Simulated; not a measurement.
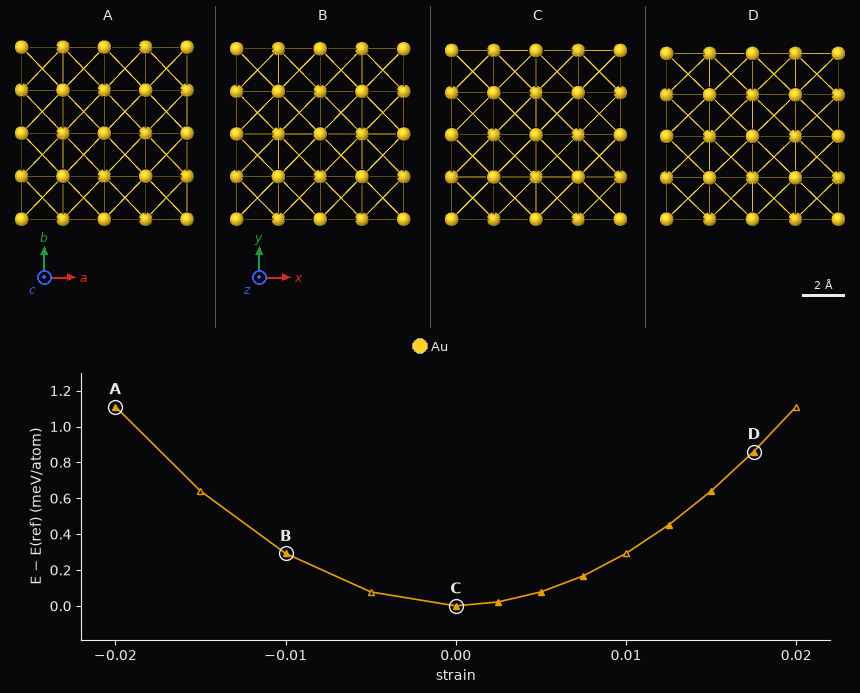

Energy scan for crystalline Au (Fm-3m), in which the cell is strained along x and oppositely along y, with the atoms kept at their fractional coordinates. x, y and z are the Cartesian axes of the input. The lettered frames are marked on the plot. Hollow markers are points alike by symmetry, not computed again. Style: ball-and-stick. Shown: the conventional cell (4 times the calculation's cell), repeated 2 × 2 × 2 with one cell outlined, along the c axis. Lengths and directions refer to the drawn axes.

The calculation used DFT r2SCAN, scalar-relativistic, plane waves, PAW. (plane-wave cutoff 500 eV; k-point mesh 14 × 14 × 14; occupations gaussian; smearing width 0.15 eV; no spin polarisation). Energies (free energies at the smearing named) are counted from the cell as listed in its source, which wasn't relaxed.

### What does the scan show?

The lowest computed point lies at the strain 0.00 (0.00 meV/atom). The unrelaxed reference is under a pressure of 4.0 GPa. The distortion takes the space group from Fm-3m to Fmmm. At the strain −0.02 the cell of the drawing goes a 4.091 → 4.009 Å, b 4.091 → 4.173 Å.

The computed points:

| strain | E − E(ref) (meV/atom) |
| --- | --- |
| −0.0200 | 1.11 |
| −0.0150 | 0.64 |
| −0.0100 | 0.29 |
| −0.0050 | 0.08 |
| 0.0000 | 0.00 |
| 0.0025 | 0.02 |
| 0.0050 | 0.08 |
| 0.0075 | 0.17 |
| 0.0100 | 0.29 |
| 0.0125 | 0.45 |
| 0.0150 | 0.64 |
| 0.0175 | 0.86 |
| 0.0200 | 1.11 |

Points that are alike by symmetry were computed once.

Run times: 9 of the runs behind this (r2SCAN single point) needed 1.8 to 9.5 s of wall time each (median 7.9 s), on one thread of Intel Xeon 6975P-C (Granite Rapids). Launch command: `dft run input.yaml --threads 1 --pin off --max-ram 2560MiB --backend cpu --events-out ev --progress --plain --runs-dir out`. The hosts were shared, and the program was a development build.
